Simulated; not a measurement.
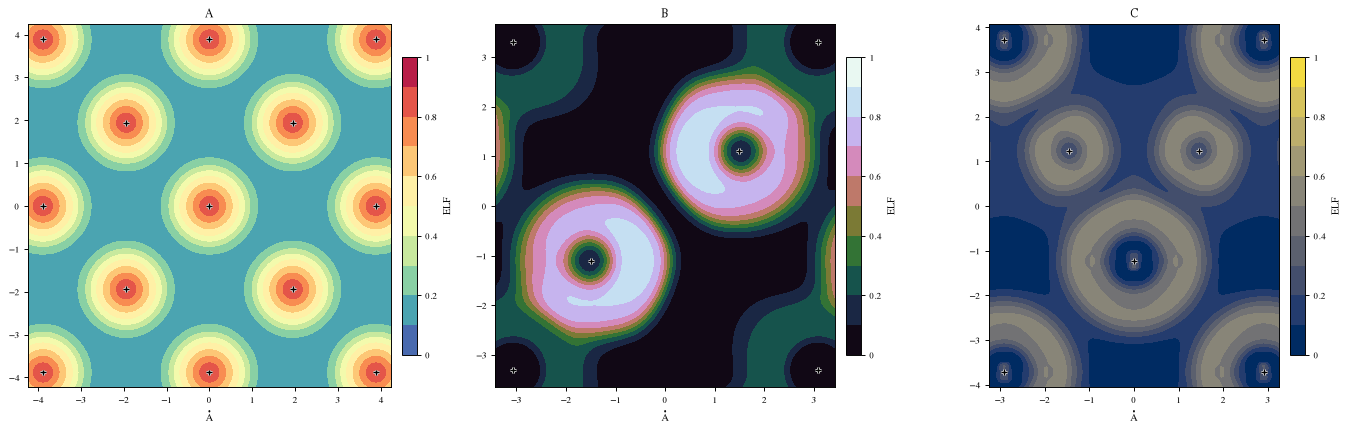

The ELF of 3 systems, each on a plane through atoms (crosses mark nuclei in the plane).

The calculation used an electronic-structure code, DFT PBEsol, scalar-relativistic, plane waves, PAW.

System 1: Ag, the (100) plane of the conventional cell. Space group Fm-3m; changed on purpose from its base cell (volume × 0.88); computed pressure about 22 GPa in this cell; computed without spin polarisation.

```yaml
crystal:
  lattice:
    - [3.88528, 0.00000, 0.00000]
    - [0.00000, 3.88528, 0.00000]
    - [0.00000, 0.00000, 3.88528]
  atoms:
    - { symbol: Ag, position: [0.00000, 0.00000, 0.00000] }
    - { symbol: Ag, position: [0.50000, 0.50000, 0.00000] }
    - { symbol: Ag, position: [0.50000, 0.00000, 0.50000] }
    - { symbol: Ag, position: [0.00000, 0.50000, 0.50000] }
```

System 2: SnSe2, the (110) plane of the conventional cell. Space group P-3m1.

System 3: TePd, the (110) plane of the conventional cell. Space group P6₃/mmc; changed on purpose from its base cell (volume × 1.10, shape and atoms relaxed); computed pressure about −9 GPa in this cell.

```
Te Pd
1.0
     4.28760    0.00000    0.00000
    -2.14380    3.71317    0.00000
     0.00000    0.00000    5.80892
Te Pd
2 2
Cartesian
  0.0000 2.4755 1.4522
  2.1438 1.2377 4.3567
  0.0000 0.0000 0.0000
  0.0000 0.0000 2.9045
```

Match each panel to its system.

Answer. Panel A is system 1, Ag: the plane holds Ag. Ag–Ag (2.75 Å): the ELF is about 0.20 at the midpoint: no localised pair shows between them. Panel B is system 2, SnSe2: the plane holds Sn and Se. Sn–Se (2.72 Å): the ELF is about 0.60 at the midpoint. Panel C is system 3, TePd: the plane holds Te and Pd. Te–Pd (2.87 Å): the ELF is about 0.40 at the midpoint and 0.20 at its lowest between the atoms: no shared electron pair shows on this line.

Wall time of the runs: PBEsol single point, 2.5 s on one thread of Arm Neoverse V2; PBEsol cell relaxation (3 atoms), 28 s on one thread of Arm Neoverse V1; PBEsol fixed-volume relaxation (4 atoms), 42 s on one thread of Arm Neoverse V2. Launch command of the longest: `dft run input.yaml --threads 1 --pin off --max-ram 2560MiB --backend cpu --events-out ev --progress --plain --runs-dir out`. Each time covers all that its run computed. The hosts were shared with other jobs. The program was a development build.
